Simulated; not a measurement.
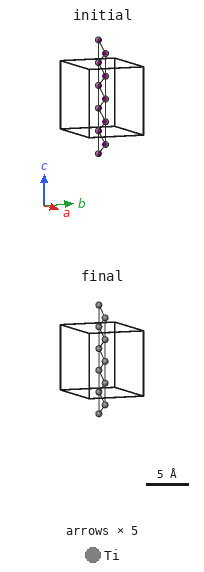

The structure of a wire of composition Ti before (top) and after (bottom) a relaxation, at one scale. The purple arrows give the displacements (the part carried along by the change of the cell is left out), 5 times their true length.

The picture is a ball-and-stick view of the 3 repeat of the cell, with the vacuum cut short, seen slightly off an axis.

Case: strip chain of atoms.

All numbers below come from DFT PBE, scalar-relativistic, plane waves, PAW. (plane-wave cutoff 420 eV; k-point mesh 1 × 1 × 23; occupations gaussian; smearing width 0.05 eV; collinear spin; cell relaxed at fixed a, b, alpha, beta, gamma; force threshold 0.01 eV/Å; at most 45 steps)

**What changed between the two?**

The energy falls by 0.379 eV per cell of the calculation in 5 accepted moves (6 points after the start). Largest force component: 1.8 eV/Å at the start, 0.00039 eV/Å at the end. At 1 point the geometry stayed and the basis and grid were re-selected for the new cell (energy shift of 0.2 meV per cell of the calculation at most each time). The largest moves relative to the structure's centre, 0.14 Å, are those of Ti atoms. Along the periodic axis the drawn cell goes c 8.238 → 7.876 Å (−4.4 %). Some distances before and after: Ti–Ti 2.706 → 2.438 Å, Ti–Ti 2.746 → 2.625 Å. Among the angles between lasting bonds that change: Ti–Ti–Ti 61.0° → 65.1°, Ti–Ti–Ti 59.5° → 57.4°, Ti–Ti–Ti 120.5° → 122.6°. Cost: 50 s on 2 threads of Arm Neoverse V2 (shared host), peak memory 0.56 GiB.

Limits of the set-up: the k-point mesh may be coarse for a cell with partly filled bands.
